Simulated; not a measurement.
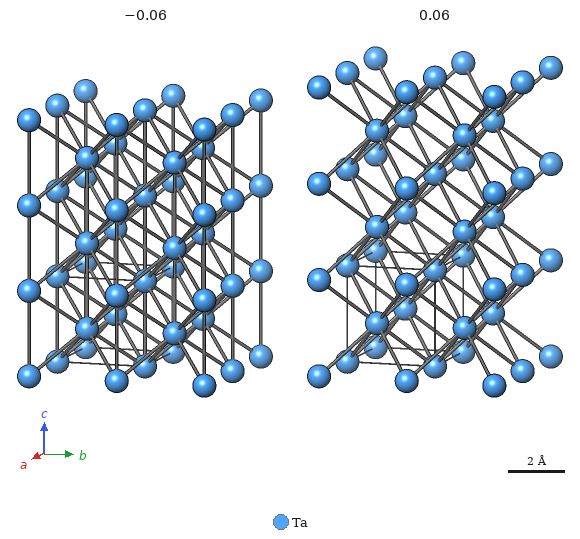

A crystal of Ta (set up in Im-3m), under strain along c alone (the other axes held, atoms fixed by symmetry), with energies (extrapolated to zero smearing) counted from the relaxed crystal, which is the row at zero. The picture shows the first and the last member. Style: ball-and-stick. Shown: the cell of the calculation, repeated 2 × 2 × 3 with one cell outlined, slightly off an axis.

Computed with an electronic-structure code: DFT r2SCAN, scalar-relativistic, plane waves, PAW. Set-up: plane-wave cutoff 500 eV; k-point mesh 16 × 16 × 16; occupations gaussian; smearing width 0.1 eV; no spin polarisation.

| strain | energy (meV/atom) | a (Å) | c (Å) |
| --- | --- | --- | --- |
| −0.06 | 62.42 | 3.305 | 3.106 |
| −0.04 | 26.99 | 3.305 | 3.172 |
| −0.02 | ? | ? | ? |
| 0.0 | 0.00 | 3.305 | 3.305 |
| 0.02 | 5.09 | 3.305 | 3.371 |
| 0.04 | 21.19 | 3.305 | 3.437 |
| 0.06 | 47.47 | 3.305 | 3.503 |

Estimate the missing row from the others, and compare with the calculation.

A parabola through three neighbouring rows (−0.06, −0.04, 0.0) gives, with Lagrange weights, (−0.3333)(62.42) + (1.0000)(26.99) + (0.3333)(0.00) = 6.19 meV/atom. The calculation gives 6.34 meV/atom (a = 3.305 Å, c = 3.239 Å). The estimate is 0.15 meV/atom too low. From the first member to the last: Ta–Ta 3.106 → 3.503 Å, Ta–Ta 2.806 → 2.920 Å.

The whole series:

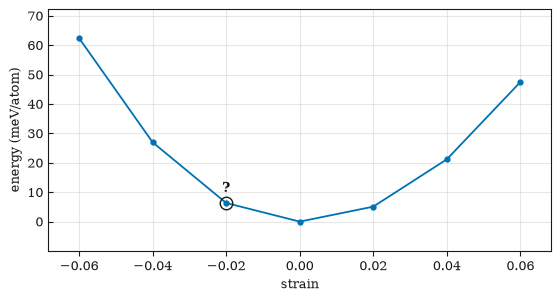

Each member starts from this one structure; whether another phase lies lower wasn't checked.

Run times: 7 of the runs behind this (r2SCAN single point; inputs of 2 atoms) took 23 to 73 s of wall time each (median 56 s), on one thread of AMD EPYC (Zen 3) or Intel Xeon Platinum 8259CL (Skylake/Cascade Lake). Launch command: `dft run input.yaml --threads 1 --pin off --max-ram 2560MiB --backend cpu --events-out ev --progress --plain --runs-dir out`. The hosts were shared with other jobs. The program was a development build.
